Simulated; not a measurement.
## Geometry relaxation, with input and output: Si₁₆C₁₅ (charge +1) (part 3 of 3)

Si₁₆C₁₅ (defect cell, 31 atoms in the cell, total charge +1); DFT LDA, scalar-relativistic, plane waves, PAW, spin-polarised; cutoff 420 eV, 2×2×2 k-mesh, Gaussian smearing of 0.01 eV, collinear spins. The structure derives from a Materials Project entry. It belongs to a series of runs on one base structure; here: C vacancy (site b), charge +1, atoms relaxed at the host's cell.

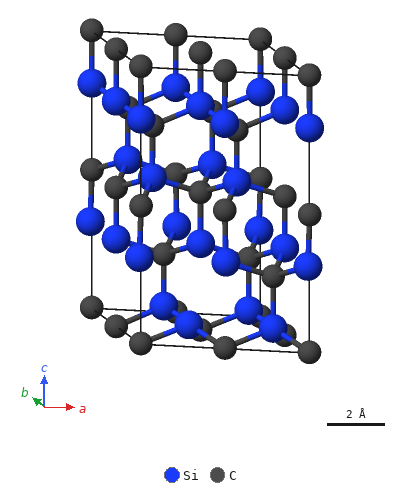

The geometry at step 5 of the log (ball-and-stick view of the cell of the calculation, seen slightly off an axis).

Trajectory as extended XYZ (Å, eV, eV/Å), 8 frames, from step=1 to step=8
```
31
Lattice="3.0584 -5.2973 0.0000 -6.1168 0.0000 0.0000 0.0000 0.0000 -10.0121" Properties=species:S:1:pos:R:3:forces:R:3 step=1 energy=-13398.12930
Si   -0.0246   -1.7824   -0.6615    0.4524   0.3141   0.7005
Si    1.5203   -4.4179   -0.6189   -0.1547  -0.0789   0.3046
Si   -3.0638   -1.7627   -0.6193   -0.0994   0.2147   0.3340
Si   -1.5303   -4.4179   -0.6190    0.1422  -0.1869   0.2406
Si   -1.5319   -0.8858   -5.6297   -0.1911   0.1306  -0.2079
Si   -0.0046   -3.5311   -5.6295   -0.0105  -0.2490  -0.1434
Si   -4.5938   -0.8860   -5.6293    0.1887   0.1426  -0.1910
Si   -3.0630   -3.5337   -5.6191    0.0060  -0.0330   0.0115
Si   -0.0141    0.0210   -3.1095    0.2340   0.2657  -0.4633
Si    1.5719   -2.6655   -3.1276   -0.0161  -0.2360  -0.2033
Si   -3.0628   -0.0020   -3.1306   -0.0510   0.1228  -0.4212
Si   -1.5993   -2.6608   -3.1243    0.2624  -0.4670  -0.3251
Si   -1.5288   -2.6471   -8.1384    0.2101   0.1422   0.3834
Si   -0.0048   -5.2987   -8.1247    0.0023  -0.0197   0.1243
Si   -4.5980   -2.6469   -8.1381   -0.2220   0.1420   0.3135
Si   -3.0630   -5.3046   -8.1382   -0.0067  -0.2807   0.3238
C     1.5098   -4.4251   -2.4923    0.0058   0.1226   0.0735
C    -3.0640   -1.7502   -2.4924   -0.1519   0.1472   0.1596
C    -1.5186   -4.4255   -2.4923   -0.2092   0.1282   0.0309
C    -1.5327   -0.8849   -7.5145    0.0285  -0.0288  -0.0513
C    -0.0049   -3.5316   -7.5144   -0.0087   0.0454  -0.0393
C    -4.5935   -0.8849   -7.5142   -0.0312  -0.0206  -0.0377
C    -3.0635   -3.5330   -7.5206    0.0122  -0.0181  -0.3422
C    -1.5299   -2.6483   -5.0019    0.1458   0.1507   0.3236
C    -0.0044   -5.2992   -5.0054    0.0055  -0.0134   0.1783
C    -4.5957   -2.6485   -5.0019   -0.1755   0.1249   0.2733
C    -3.0628   -5.3043   -5.0010   -0.0304  -0.2871   0.4256
C    -0.0050   -0.0041  -10.0268   -0.0488  -0.2337  -0.5719
C     1.5208   -2.6481  -10.0270   -0.1739   0.0394  -0.5297
C    -3.0635   -0.0013   -9.9985    0.0076  -0.0033  -0.2777
C    -1.5316   -2.6482  -10.0275   -0.1224  -0.0768  -0.3961
31
Lattice="3.0584 -5.2973 0.0000 -6.1168 0.0000 0.0000 0.0000 0.0000 -10.0121" Properties=species:S:1:pos:R:3:forces:R:3 step=2 energy=-13398.18889
Si   -0.0134   -1.7761   -0.6217    0.2201   0.1515   0.2740
Si    1.5156   -4.4208   -0.6129   -0.0538  -0.0248   0.0710
Si   -3.0647   -1.7580   -0.6124   -0.0015   0.0651   0.0730
Si   -1.5270   -4.4215   -0.6126    0.0572  -0.0282   0.0653
Si   -1.5390   -0.8843   -5.6371   -0.0344   0.0193  -0.0148
Si   -0.0062   -3.5365   -5.6333    0.0014  -0.0470  -0.0205
Si   -4.5902   -0.8843   -5.6360    0.0362   0.0192  -0.0198
Si   -3.0643   -3.5359   -5.6238    0.0022   0.0050   0.0007
Si   -0.0094    0.0430   -3.1254    0.1114   0.0024  -0.2162
Si    1.5781   -2.6698   -3.1318   -0.1106  -0.0469  -0.0575
Si   -3.0641    0.0033   -3.1373    0.0013  -0.0100  -0.1535
Si   -1.5969   -2.6682   -3.1305    0.2453  -0.1534  -0.1298
Si   -1.5259   -2.6467   -8.1338    0.0086   0.0058   0.1966
Si   -0.0063   -5.3002   -8.1237    0.0015   0.0015   0.0299
Si   -4.6036   -2.6466   -8.1339   -0.0027   0.0026   0.1939
Si   -3.0646   -5.3137   -8.1358   -0.0003   0.0006   0.2097
C     1.5091   -4.4230   -2.4885    0.0345   0.0800  -0.0235
C    -3.0618   -1.7457   -2.4894   -0.1161   0.0762   0.0639
C    -1.5181   -4.4223   -2.4870   -0.1576   0.0602  -0.0777
C    -1.5358   -0.8866   -7.5178    0.0308  -0.0213  -0.0047
C    -0.0064   -3.5343   -7.5150    0.0007   0.0425  -0.0164
C    -4.5936   -0.8866   -7.5169   -0.0309  -0.0213  -0.0132
C    -3.0647   -3.5369   -7.5318    0.0046  -0.0021  -0.1324
C    -1.5282   -2.6460   -5.0026    0.0214   0.0257   0.1486
C    -0.0059   -5.2996   -5.0056   -0.0038   0.0110   0.0442
C    -4.6002   -2.6466   -5.0021   -0.0382   0.0270   0.1189
C    -3.0647   -5.3117   -5.0057   -0.0041  -0.0533   0.2808
C    -0.0060    0.0003  -10.0295   -0.0091  -0.3098  -0.3054
C     1.5258   -2.6524  -10.0277   -0.2361   0.1162  -0.2672
C    -3.0640   -0.0017   -9.9977   -0.0065  -0.0012  -0.1310
C    -1.5339   -2.6501  -10.0293    0.0298   0.0073  -0.1862
31
Lattice="3.0584 -5.2973 0.0000 -6.1168 0.0000 0.0000 0.0000 0.0000 -10.0121" Properties=species:S:1:pos:R:3:forces:R:3 step=3 energy=-13398.20736
Si   -0.0060   -1.7709   -0.6036   -0.0033  -0.0061   0.0923
Si    1.5135   -4.4228   -0.6148   -0.0049  -0.0048  -0.0279
Si   -3.0644   -1.7572   -0.6138    0.0014   0.0045  -0.0297
Si   -1.5259   -4.4230   -0.6146    0.0047  -0.0030  -0.0249
Si   -1.5399   -0.8831   -5.6350   -0.0014  -0.0027   0.0285
Si   -0.0067   -3.5372   -5.6340    0.0015  -0.0035   0.0204
Si   -4.5906   -0.8831   -5.6353    0.0037  -0.0031   0.0257
Si   -3.0651   -3.5342   -5.6214    0.0029   0.0035   0.0517
Si   -0.0065    0.0480   -3.1314   -0.0016  -0.0065  -0.0405
Si    1.5649   -2.6707   -3.1306    0.0161   0.0124  -0.0087
Si   -3.0648    0.0001   -3.1416    0.0005  -0.0121  -0.0283
Si   -1.5778   -2.6722   -3.1301   -0.0146   0.0237  -0.0154
Si   -1.5250   -2.6461   -8.1287    0.0076   0.0023   0.0234
Si   -0.0061   -5.3000   -8.1258   -0.0024   0.0021  -0.0032
Si   -4.6034   -2.6463   -8.1292   -0.0106   0.0046   0.0284
Si   -3.0647   -5.3130   -8.1301    0.0012  -0.0096   0.0292
C     1.5076   -4.4223   -2.4921    0.0333   0.0056  -0.0041
C    -3.0643   -1.7474   -2.4904   -0.0032  -0.0420  -0.0221
C    -1.5207   -4.4234   -2.4918   -0.0288   0.0090  -0.0038
C    -1.5352   -0.8862   -7.5157    0.0040  -0.0046  -0.0143
C    -0.0058   -3.5337   -7.5148   -0.0032   0.0058  -0.0163
C    -4.5942   -0.8864   -7.5162   -0.0023  -0.0017  -0.0096
C    -3.0642   -3.5359   -7.5353   -0.0034   0.0051  -0.0164
C    -1.5263   -2.6448   -4.9980   -0.0007  -0.0063  -0.0029
C    -0.0070   -5.2991   -5.0068    0.0048   0.0031  -0.0012
C    -4.6037   -2.6447   -4.9985   -0.0010  -0.0026   0.0022
C    -3.0652   -5.3120   -4.9988    0.0008   0.0108   0.0196
C    -0.0063   -0.0084  -10.0367   -0.0006  -0.0122  -0.0459
C     1.5202   -2.6503  -10.0345   -0.0176   0.0127  -0.0354
C    -3.0646   -0.0026  -10.0048    0.0017   0.0028   0.0679
C    -1.5321   -2.6503  -10.0342    0.0153   0.0127  -0.0382
31
Lattice="3.0584 -5.2973 0.0000 -6.1168 0.0000 0.0000 0.0000 0.0000 -10.0121" Properties=species:S:1:pos:R:3:forces:R:3 step=4 energy=-13398.20861
Si   -0.0070   -1.7708   -0.5894    0.0033  -0.0060   0.0106
Si    1.5130   -4.4233   -0.6179   -0.0127  -0.0056   0.0035
Si   -3.0652   -1.7566   -0.6171    0.0013   0.0132   0.0015
Si   -1.5258   -4.4230   -0.6181    0.0125  -0.0070   0.0042
Si   -1.5388   -0.8831   -5.6348   -0.0022  -0.0024   0.0012
Si   -0.0062   -3.5373   -5.6340   -0.0007   0.0019   0.0044
Si   -4.5899   -0.8834   -5.6346   -0.0004  -0.0012   0.0012
Si   -3.0646   -3.5336   -5.6169   -0.0010   0.0023   0.0011
Si   -0.0054    0.0447   -3.1334   -0.0029  -0.0097  -0.0075
Si    1.5641   -2.6710   -3.1302   -0.0067   0.0206  -0.0154
Si   -3.0645   -0.0005   -3.1444   -0.0001  -0.0028   0.0114
Si   -1.5766   -2.6699   -3.1305    0.0113   0.0084  -0.0088
Si   -1.5267   -2.6464   -8.1272    0.0041   0.0023   0.0026
Si   -0.0064   -5.2998   -8.1269    0.0002  -0.0001   0.0150
Si   -4.6035   -2.6465   -8.1273   -0.0024   0.0018   0.0018
Si   -3.0647   -5.3115   -8.1280   -0.0011  -0.0056   0.0034
C     1.5094   -4.4240   -2.4942    0.0031   0.0041  -0.0014
C    -3.0649   -1.7487   -2.4932   -0.0012  -0.0051  -0.0002
C    -1.5210   -4.4230   -2.4944   -0.0055   0.0025  -0.0009
C    -1.5350   -0.8861   -7.5167   -0.0027   0.0011   0.0066
C    -0.0066   -3.5334   -7.5159    0.0002  -0.0017   0.0045
C    -4.5944   -0.8863   -7.5165    0.0024   0.0021   0.0046
C    -3.0651   -3.5353   -7.5319    0.0023  -0.0028  -0.0233
C    -1.5252   -2.6443   -4.9980   -0.0080  -0.0079  -0.0060
C    -0.0059   -5.2993   -5.0084   -0.0012   0.0022   0.0000
C    -4.6041   -2.6446   -4.9977    0.0094  -0.0079  -0.0069
C    -3.0642   -5.3119   -4.9986   -0.0013   0.0045  -0.0026
C    -0.0063   -0.0068  -10.0373   -0.0013  -0.0105  -0.0108
C     1.5203   -2.6507  -10.0354   -0.0081   0.0042  -0.0009
C    -3.0649   -0.0024  -10.0041    0.0001   0.0013   0.0077
C    -1.5340   -2.6506  -10.0352    0.0095   0.0037  -0.0004
31
Lattice="3.0584 -5.2973 0.0000 -6.1168 0.0000 0.0000 0.0000 0.0000 -10.0121" Properties=species:S:1:pos:R:3:forces:R:3 step=5 energy=-13398.20861
Si   -0.0070   -1.7708   -0.5894    0.0033  -0.0060   0.0106
Si    1.5130   -4.4233   -0.6179   -0.0125  -0.0055   0.0034
Si   -3.0652   -1.7566   -0.6171    0.0013   0.0131   0.0014
Si   -1.5258   -4.4230   -0.6181    0.0123  -0.0069   0.0041
Si   -1.5388   -0.8831   -5.6348   -0.0022  -0.0024   0.0013
Si   -0.0062   -3.5373   -5.6340   -0.0008   0.0019   0.0045
Si   -4.5899   -0.8834   -5.6346   -0.0005  -0.0012   0.0014
Si   -3.0646   -3.5336   -5.6169   -0.0010   0.0023   0.0013
Si   -0.0054    0.0447   -3.1334   -0.0030  -0.0096  -0.0076
Si    1.5641   -2.6710   -3.1302   -0.0066   0.0207  -0.0154
Si   -3.0645   -0.0005   -3.1444    0.0000  -0.0029   0.0114
Si   -1.5766   -2.6699   -3.1305    0.0112   0.0084  -0.0088
Si   -1.5267   -2.6464   -8.1272    0.0041   0.0023   0.0025
Si   -0.0064   -5.2998   -8.1269    0.0002  -0.0001   0.0151
Si   -4.6035   -2.6465   -8.1273   -0.0024   0.0018   0.0017
Si   -3.0647   -5.3115   -8.1280   -0.0011  -0.0056   0.0033
C     1.5094   -4.4240   -2.4942    0.0031   0.0040  -0.0014
C    -3.0649   -1.7487   -2.4932   -0.0012  -0.0051  -0.0002
C    -1.5210   -4.4230   -2.4944   -0.0055   0.0025  -0.0009
C    -1.5350   -0.8861   -7.5167   -0.0027   0.0011   0.0065
C    -0.0066   -3.5334   -7.5159    0.0002  -0.0017   0.0044
C    -4.5944   -0.8863   -7.5165    0.0024   0.0022   0.0045
C    -3.0651   -3.5353   -7.5319    0.0023  -0.0028  -0.0233
C    -1.5252   -2.6443   -4.9980   -0.0080  -0.0079  -0.0061
C    -0.0059   -5.2993   -5.0084   -0.0012   0.0021  -0.0001
C    -4.6041   -2.6446   -4.9977    0.0094  -0.0079  -0.0070
C    -3.0642   -5.3119   -4.9986   -0.0013   0.0044  -0.0027
C    -0.0063   -0.0068  -10.0373   -0.0013  -0.0104  -0.0107
C     1.5203   -2.6507  -10.0354   -0.0080   0.0042  -0.0008
C    -3.0649   -0.0024  -10.0041    0.0001   0.0013   0.0078
C    -1.5340   -2.6506  -10.0352    0.0094   0.0037  -0.0003
31
Lattice="3.0584 -5.2973 0.0000 -6.1168 0.0000 0.0000 0.0000 0.0000 -10.0121" Properties=species:S:1:pos:R:3:forces:R:3 step=6 energy=-13398.20877
Si   -0.0066   -1.7715   -0.5877   -0.0003  -0.0050   0.0017
Si    1.5125   -4.4235   -0.6179    0.0016   0.0011  -0.0022
Si   -3.0649   -1.7561   -0.6170   -0.0002  -0.0028  -0.0032
Si   -1.5252   -4.4235   -0.6179   -0.0015   0.0007  -0.0015
Si   -1.5393   -0.8834   -5.6344    0.0000  -0.0001   0.0017
Si   -0.0063   -3.5373   -5.6336   -0.0005   0.0011   0.0015
Si   -4.5900   -0.8834   -5.6345   -0.0008   0.0009   0.0012
Si   -3.0647   -3.5338   -5.6181    0.0000   0.0008  -0.0008
Si   -0.0060    0.0448   -3.1342    0.0001  -0.0019  -0.0018
Si    1.5636   -2.6690   -3.1316    0.0042   0.0096   0.0067
Si   -3.0646   -0.0001   -3.1438    0.0006  -0.0026   0.0058
Si   -1.5758   -2.6690   -3.1313   -0.0052   0.0101   0.0061
Si   -1.5263   -2.6466   -8.1269   -0.0018  -0.0013  -0.0026
Si   -0.0063   -5.3000   -8.1253   -0.0003   0.0008   0.0004
Si   -4.6035   -2.6466   -8.1270    0.0017  -0.0011  -0.0031
Si   -3.0647   -5.3124   -8.1281   -0.0003   0.0019  -0.0008
C     1.5093   -4.4226   -2.4946   -0.0013  -0.0012   0.0032
C    -3.0647   -1.7484   -2.4935    0.0013   0.0012   0.0030
C    -1.5215   -4.4225   -2.4946    0.0001  -0.0022   0.0029
C    -1.5351   -0.8864   -7.5160   -0.0006   0.0003  -0.0008
C    -0.0065   -3.5336   -7.5152    0.0010   0.0002  -0.0006
C    -4.5944   -0.8865   -7.5160    0.0004   0.0007  -0.0015
C    -3.0649   -3.5359   -7.5338    0.0006  -0.0032  -0.0012
C    -1.5258   -2.6448   -4.9988   -0.0012  -0.0030  -0.0031
C    -0.0062   -5.2992   -5.0080   -0.0005  -0.0003  -0.0030
C    -4.6036   -2.6448   -4.9989    0.0018  -0.0034  -0.0030
C    -3.0646   -5.3117   -4.9992    0.0003  -0.0018   0.0014
C    -0.0063   -0.0076  -10.0380   -0.0006  -0.0013  -0.0049
C     1.5205   -2.6507  -10.0352    0.0003   0.0009   0.0024
C    -3.0648   -0.0024  -10.0026   -0.0001   0.0001  -0.0053
C    -1.5335   -2.6507  -10.0349    0.0010   0.0008   0.0015
31
Lattice="3.0584 -5.2973 0.0000 -6.1168 0.0000 0.0000 0.0000 0.0000 -10.0121" Properties=species:S:1:pos:R:3:forces:R:3 step=7 energy=-13398.20881
Si   -0.0065   -1.7724   -0.5871   -0.0001  -0.0045  -0.0031
Si    1.5126   -4.4236   -0.6181    0.0008   0.0005   0.0003
Si   -3.0648   -1.7561   -0.6169    0.0003  -0.0022   0.0000
Si   -1.5253   -4.4237   -0.6180   -0.0006   0.0012   0.0008
Si   -1.5394   -0.8835   -5.6344   -0.0007  -0.0006  -0.0002
Si   -0.0063   -3.5372   -5.6334    0.0004   0.0013   0.0002
Si   -4.5900   -0.8835   -5.6345    0.0008  -0.0010  -0.0001
Si   -3.0647   -3.5341   -5.6183   -0.0004   0.0025  -0.0006
Si   -0.0061    0.0450   -3.1344   -0.0003   0.0002  -0.0056
Si    1.5638   -2.6677   -3.1313    0.0048   0.0067   0.0042
Si   -3.0646    0.0005   -3.1434    0.0007  -0.0021  -0.0010
Si   -1.5761   -2.6679   -3.1310   -0.0060   0.0090   0.0028
Si   -1.5263   -2.6469   -8.1270   -0.0008  -0.0006  -0.0003
Si   -0.0063   -5.3001   -8.1253   -0.0001   0.0010  -0.0007
Si   -4.6033   -2.6469   -8.1271    0.0007  -0.0006  -0.0001
Si   -3.0648   -5.3128   -8.1285    0.0000   0.0012   0.0020
C     1.5094   -4.4218   -2.4946   -0.0005  -0.0016  -0.0004
C    -3.0646   -1.7476   -2.4930    0.0006   0.0012  -0.0018
C    -1.5217   -4.4219   -2.4945    0.0001  -0.0020  -0.0003
C    -1.5352   -0.8867   -7.5161    0.0001   0.0000  -0.0008
C    -0.0064   -3.5337   -7.5151    0.0004   0.0007   0.0004
C    -4.5943   -0.8867   -7.5162   -0.0002  -0.0001  -0.0007
C    -3.0648   -3.5364   -7.5342    0.0001  -0.0028   0.0032
C    -1.5261   -2.6449   -4.9988    0.0007  -0.0016  -0.0018
C    -0.0063   -5.2991   -5.0079   -0.0001  -0.0006  -0.0007
C    -4.6034   -2.6449   -4.9989   -0.0005  -0.0017  -0.0023
C    -3.0647   -5.3119   -4.9992    0.0002  -0.0029   0.0037
C    -0.0064   -0.0082  -10.0387    0.0000  -0.0005  -0.0022
C     1.5207   -2.6510  -10.0350    0.0009  -0.0003   0.0040
C    -3.0647   -0.0025  -10.0027   -0.0002   0.0006  -0.0024
C    -1.5335   -2.6510  -10.0349   -0.0012  -0.0006   0.0033
31
Lattice="3.0584 -5.2973 0.0000 -6.1168 0.0000 0.0000 0.0000 0.0000 -10.0121" Properties=species:S:1:pos:R:3:forces:R:3 step=8 energy=-13398.20882
Si   -0.0063   -1.7752   -0.5864    0.0017   0.0072  -0.0057
Si    1.5129   -4.4241   -0.6186    0.0015  -0.0021   0.0027
Si   -3.0646   -1.7564   -0.6164    0.0009   0.0005   0.0072
Si   -1.5255   -4.4243   -0.6185   -0.0011  -0.0005   0.0017
Si   -1.5398   -0.8838   -5.6346   -0.0003   0.0011  -0.0039
Si   -0.0063   -3.5369   -5.6329    0.0008  -0.0005  -0.0021
Si   -4.5899   -0.8837   -5.6347    0.0017  -0.0007  -0.0032
Si   -3.0648   -3.5344   -5.6184   -0.0001   0.0004  -0.0012
Si   -0.0064    0.0460   -3.1356    0.0005   0.0070  -0.0015
Si    1.5648   -2.6639   -3.1305   -0.0044  -0.0128  -0.0010
Si   -3.0647    0.0024   -3.1431   -0.0003   0.0061  -0.0080
Si   -1.5773   -2.6643   -3.1304    0.0054  -0.0113  -0.0030
Si   -1.5264   -2.6480   -8.1267    0.0008   0.0018   0.0015
Si   -0.0063   -5.3003   -8.1253    0.0004  -0.0001  -0.0040
Si   -4.6028   -2.6479   -8.1267   -0.0007   0.0013   0.0024
Si   -3.0648   -5.3142   -8.1292    0.0005  -0.0008   0.0015
C     1.5096   -4.4197   -2.4949    0.0013  -0.0002  -0.0045
C    -3.0645   -1.7450   -2.4922   -0.0021   0.0010  -0.0036
C    -1.5223   -4.4201   -2.4948   -0.0008   0.0007  -0.0043
C    -1.5355   -0.8875   -7.5164    0.0008  -0.0005  -0.0004
C    -0.0062   -3.5341   -7.5147   -0.0011   0.0010   0.0010
C    -4.5941   -0.8874   -7.5165   -0.0005  -0.0013   0.0007
C    -3.0646   -3.5382   -7.5343   -0.0009   0.0025   0.0061
C    -1.5266   -2.6450   -4.9989    0.0033   0.0029   0.0045
C    -0.0064   -5.2989   -5.0079    0.0007  -0.0013   0.0043
C    -4.6028   -2.6449   -4.9990   -0.0042   0.0035   0.0035
C    -3.0649   -5.3125   -4.9996   -0.0002  -0.0008   0.0038
C    -0.0064   -0.0100  -10.0403    0.0008  -0.0008   0.0038
C     1.5214   -2.6521  -10.0341    0.0013  -0.0017  -0.0013
C    -3.0647   -0.0026  -10.0030   -0.0002   0.0007   0.0032
C    -1.5337   -2.6522  -10.0341   -0.0054  -0.0024  -0.0001
```

Results in brief

| quantity | value |
| --- | --- |
| outcome | converged |
| electrons treated | 123 |
| free energy | −13398.2088 eV |
| Fermi energy | 10.123 eV |
| gap on the k-point mesh | none (metallic) |
| net moment of the cell | 0.25 μB |
| integrated absolute moment | 0.27 μB |
| final volume | 324.42 Å³ |
| largest force (length of the vector) at the end | 0.014 eV/Å |
| hardware | 4 threads of Arm Neoverse N1, 98 GiB of memory available, shared host |
| wall time | 2.3 min (CPU time 8.9 min) |
| peak memory | 1.2 GiB |

The k-point mesh may be coarse for a cell of this size, so the results may not be converged.
